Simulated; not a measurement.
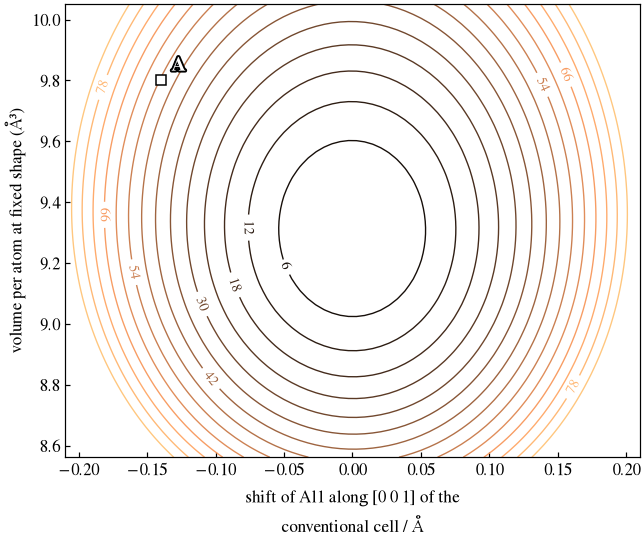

Al₂O₃ (R3m, No. 160; 5 atoms in the cell). 
- The energy is mapped over a free internal coordinate and the cell.
- The first coordinate is: shift of Al1 along [0 0 1] of the conventional cell, Cartesian (0 0 −1), its symmetry partners moved as symmetry demands (measured in the relaxed cell); the second: volume per atom at fixed shape.
- Nothing is relaxed (all other coordinates fixed).
- The grid has 7 × 7 points.
- Points are written as (first, second).
- Energies are in meV/atom, from the lowest grid point.
- The calculation used DFT PBE, scalar-relativistic, plane waves, PAW. Settings: cutoff 520 eV, k-mesh 9×9×9, gaussian smearing 0.05 eV, no spin polarisation.

The picture shows contour lines labelled in meV/atom (none above 84), the point A. Between grid points the surface is interpolated.

Q: Is A at rest? If not, where is it pushed?

A: A, at (−0.14 Å, 9.802 Å³), is not a stationary point. The computed force is 530 meV/atom for each Å towards larger values of the first coordinate and 58 meV/atom for each Å³ towards smaller values of volume per atom at fixed shape.

PAW datasets: the set soft_1.

The run behind this (5 atoms in its input) took 8.1 min (wall time) on one thread of Intel Xeon Platinum 8259CL (Skylake/Cascade Lake). Launch command: `dft run input.yaml --threads 1 --pin off --max-ram 2048MiB --backend cpu --events-out ev --progress --plain --runs-dir out`. The host was shared, and the program was a development build.
